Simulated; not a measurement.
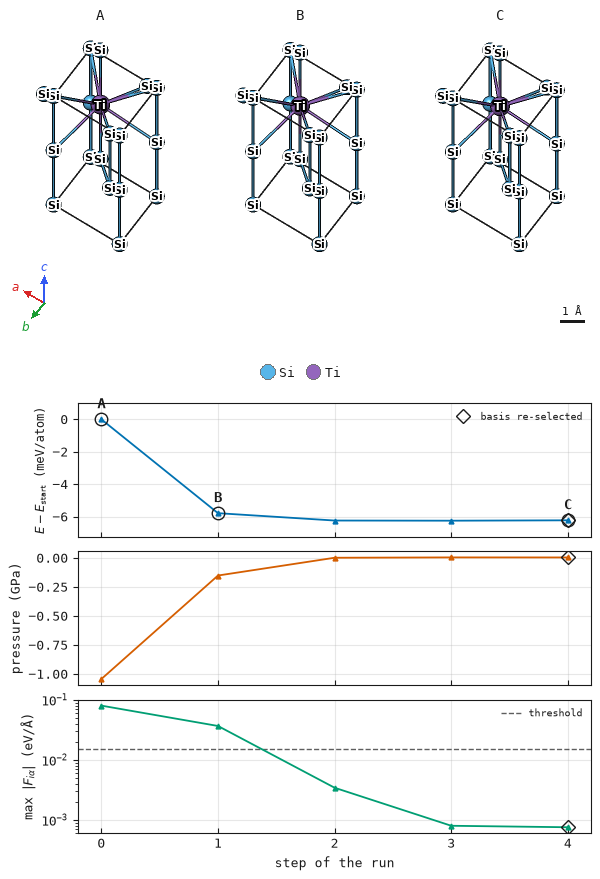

Frames of a relaxation of crystalline TiSi5 (set up in P-6m2), marked on the history of the run. The picture is a ball-and-stick view of the cell of the calculation, reduced to other axes, seen from a free direction. Lengths and directions refer to the drawn axes.

Case: 5 of 6 Ti sites taken by Si, cell and atoms relaxed.

Method: DFT r2SCAN, scalar-relativistic, plane waves, PAW.

Input file:
```yaml
crystal:
  lattice:
    - [2.2058737719, -3.820685448, 0.0]
    - [-4.4117475438, 0.0, 0.0]
    - [0.0, 0.0, -5.2505519591]
  atoms:
    - { symbol: Si, position: [1.0, 0.0, 0.5] }
    - { symbol: Si, position: [1.0, 0.0, 0.0] }
    - { symbol: Si, position: [0.3333333333, 0.6666666667, 0.25] }
    - { symbol: Si, position: [0.3333333333, 0.6666666667, 0.75] }
    - { symbol: Ti, position: [0.6666666667, 0.3333333333, 0.25] }
    - { symbol: Si, position: [0.6666666667, 0.3333333333, 0.75] }
basis:
  ecutwfc: 500
kpoints:
  mp_grid: { grid: [12, 12, 8] }
hamiltonian:
  xc: r2scan
scf:
  occupations: { method: gaussian, width: 0.1 }
output:
  forces: true
  stress: true
  eigenvalues: true
relax:
  adjacent_minimum: "off"
  f_tol: 0.015
  max_steps: 60
  cell: { stress_tol: 0.15 }
```

Run as
```bash
dft run input.yaml --threads 1 --pin off --max-ram 2560MiB --backend cpu --events-out ev --progress --plain --runs-dir out
```

### What happens along the run?

Over 3 accepted moves (4 points after the start) the energy falls by 6.2 meV per atom. Largest force component: 0.08 eV/Å at the start, 0.00076 eV/Å at the end. Pressure: −1.04 GPa at the start and 0.00 GPa at the end. At 1 point the geometry stayed and the basis and grid were re-selected for the new cell (energy shift of less than 0.05 meV per atom at most each time). The largest moves relative to the cell, 0.008 Å, are those of Si1 and Si2. Si1 goes along −c. Ti stays in place. Cell: a = b 4.412 → 4.442 Å (+0.7 %), c 5.251 → 5.129 Å (−2.3 %). Volume −1.0 %. Among the contacts that change: Si1–Si2 2.625 → 2.548 Å, Ti5–Si6 2.625 → 2.565 Å, Si3–Si4 2.625 → 2.565 Å, Si1–Si2 (another image) 2.625 → 2.582 Å. The space group stays P-6m2 (No. 187). Cost: 5.3 min on 1 thread of Intel(R) Xeon(R) Processor @ 2.50GHz (Skylake/Cascade Lake), with other jobs on the host, peak memory 0.67 GiB. Energy changes below include the shifts from bases selected anew. From step 0 to 1: volume −0.9 %, energy −5.8 meV per atom. From step 1 to 4: energy −0.4 meV per atom.

```
step  E − E(0), meV/atom  largest force component, eV/Å  pressure, GPa  volume, Å³/atom                      note
   0                0.00                         0.0802          -1.04           14.750                          
   1               -5.79                         0.0367          -0.15           14.620                          
   2               -6.24                         0.0034           0.00           14.608                          
   3               -6.25                         0.0008           0.00           14.606                          
   4               -6.23                         0.0008           0.00           14.606  same geometry, new basis
```
